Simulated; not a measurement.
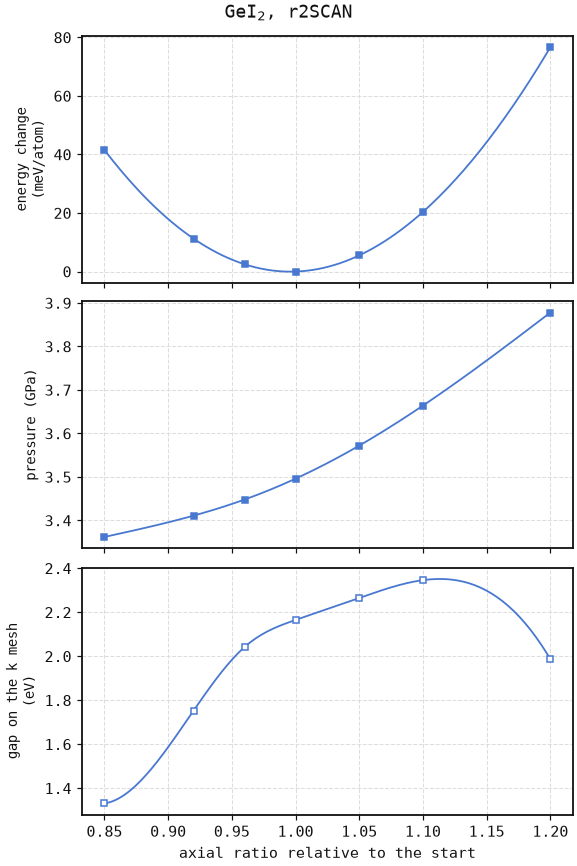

The plot gives the computed energy change, pressure and gap on the k mesh against relative axial ratio for GeI₂, space group P-3m1 (No. 164).

Cell as given: a = 4.130 Å, b = 4.130 Å, c = 6.790 Å, α = 90.00°, β = 90.00°, γ = 120.00°; 3 atoms.

Calculation: deformation of a crystal at fixed volume, lengths along the axis scaled against those across it, fractional coordinates fixed, by plane-wave density functional theory with PAW datasets, free energies less that of the undisturbed cell, pressure positive in compression; scalar-relativistic. Level: r2SCAN, no spin polarisation.

- wave cutoff: 500 eV
- k mesh: 9×9×6
- occupations: Gaussian
- smearing width: 0.05 eV
- k shift: (0, 0, 0) (mesh steps)
- start: as given
- path: axial
- axis direction: (0, 0, 1) (Cartesian unit vector)

The numbers behind the figure:

```csv
axial ratio relative to the start,energy change (meV/atom),pressure (GPa),gap on the k mesh (eV)
0.85,41.54,3.362,1.331
0.92,11.24,3.411,1.753
0.96,2.49,3.448,2.042
1.00,0.00,3.496,2.165
1.05,5.53,3.572,2.265
1.10,20.38,3.664,2.346
1.20,76.65,3.878,1.987
```

Keep in mind: odd k mesh can miss points on the zone edge; reference crystal is not relaxed; the atomic fractions, and in a volume scan the shape, are frozen while scaling, which makes layered, chain and framework solids too stiff.

Cost: 7 of the runs behind this (r2SCAN single point; inputs of 3 atoms) took 5.8 to 6.3 s of wall time each (median 6.1 s), on one thread (processor not recorded). The program was a development build.
